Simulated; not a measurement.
Consider BN.

Input

```
crystal:
  lattice:
    - [1.2511217832, 0.7223354983, 3.3729344033]
    - [-1.2511217832, 0.7223354983, 3.3729344033]
    - [0.0, -1.4446709966, 3.3729344033]
  atoms:
    - { symbol: "N", position: [0.6672382, 0.6672382, 0.6672382] }
    - { symbol: B, position: [0.0003288, 0.0003288, 0.0003288] }
hamiltonian:
  xc:
    exchange: hjs_pbesol
    correlation: pbesol
    exx: { coeff: 0.25, omega: 0.207 }
  pseudopotentials: { kind: paw }
kpoints:
  mp_grid: { grid: [6, 6, 6] }
  band_path:
    path:
      - [[0.0, 0.0, 0.0], [0.5, 0.0, 0.0], [0.5, 0.1972419765, -0.1972419765]]
      - [[0.8027580235, 0.5, 0.1972419765], [0.5, 0.5, 0.5], [0.0, 0.0, 0.0], [0.3486209883, 0.0, -0.3486209883]]
      - [[0.6513790117, 0.3486209883, 0.0], [0.5, 0.5, 0.0], [0.6513790117, 0.6513790117, 0.1972419765], [0.5, 0.5, 0.5]]
      - [[0.5, 0.0, 0.0], [0.8027580235, 0.3486209883, 0.3486209883]]
    npoints: 4
scf:
  occupations: { method: fermi_dirac, width: 0.05 }
  n_extra_bands: 6
output:
  forces: true
  stress: true
  eigenvalues: true
  fatbands: false
  write_density: true
  write_potential: true
  elf: true
  volumetric_format: npy
```

Command:

```sh
dft run input.yaml --threads 2 --pin off --max-ram 5632MiB --backend cpu --events-out ev --progress --plain --runs-dir out
```

Below, planes, directions and counts refer to the conventional cell (a = 2.50 Å, b = 2.50 Å, c = 10.12 Å, α = 90.00°, β = 90.00°, γ = 120.00°).

Space group R3m; a structure from a database of computed crystals, not necessarily the ambient phase; computed pressure about −4 GPa in this cell.

These are results of Kohn-Sham DFT of a periodic cell, HSEsol, built-in PAW, not measurements.

Q: What will maps of the valence pseudo-density and electron localisation function show?

A: B–N (1.44 Å): ρ is about 1.8 e/Å³ halfway; the ELF peaks at about 0.95 between the atoms: a shared but strongly polarised pair.

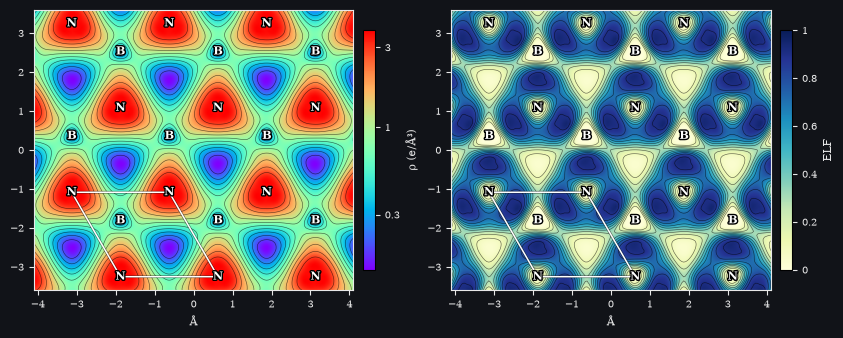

Computed valence pseudo-density and electron localisation function on the (001) plane of the conventional cell, in this order. 

The density is the valence pseudo-density of a PAW calculation; it isn't the true density close to the nuclei.

Run time: a run of the HSEsol band structure behind this (2 atoms in its input) took 54 s of wall time on 2 threads of Arm Neoverse V2, with a peak memory of 0.63 GiB. The host was shared, so the time is rough. The program was a development build.
